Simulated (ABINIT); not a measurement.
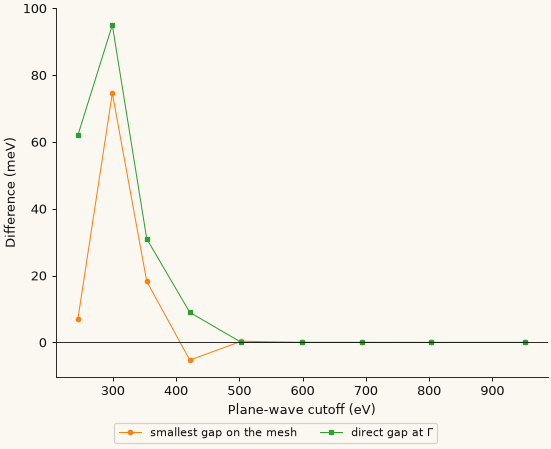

Gaps of MoS2, space group P1 (No. 1), 3 atoms in the cell, atoms moved at random, drawn with an rms of 0.05 Å (a = 6.41 Å, b = 6.41 Å, c = 6.41 Å, α = 28.52°, β = 28.52°, γ = 28.52°) as the plane-wave cutoff is raised, all else fixed. The plot shows differences from the last run. The cell is at −5 GPa in LDA. Method: LDA, SPMS NC PBE v1.0, no spin polarisation, no spin-orbit coupling, 5×5×5 k mesh, Methfessel-Paxton smearing of 0.1 eV (ABINIT).

> How well are these gaps converged with the plane-wave cutoff?

The smallest gap on the mesh starts +7 meV from the last run and stays within 10 meV of it from 421.8 eV on. The direct gap at Γ starts +62 meV from the last run and stays within 10 meV of it from 421.8 eV on. The approach isn't monotonic for the smallest gap on the mesh and direct gap at Γ.

| plane-wave cutoff | smallest gap on the mesh (eV) | direct gap at Γ (eV) |
| --- | --- | --- |
| 244.9 eV | 0.862 | 2.919 |
| 299.3 eV | 0.930 | 2.952 |
| 353.7 eV | 0.874 | 2.888 |
| 421.8 eV | 0.850 | 2.866 |
| 503.4 eV | 0.856 | 2.857 |
| 598.7 eV | 0.855 | 2.857 |
| 693.9 eV | 0.855 | 2.857 |
| 802.7 eV | 0.855 | 2.857 |
| 952.4 eV | 0.855 | 2.857 |

The k mesh is coarse (spacing up to 0.46 Å⁻¹), so the values aren't converged. The potentials were made for another functional. Spin-orbit coupling is left out, which matters for Mo. LDA, GGA and most meta-GGA functionals understate gaps.

Cost: 9 timed runs behind this (LDA single point; inputs of 3 atoms) took 52 s to 9.1 min of wall time each (median 2.5 min), on one thread of Arm Neoverse V1. Launch command: `abinit run.abi > log 2>&1`. The hosts were shared with other jobs.
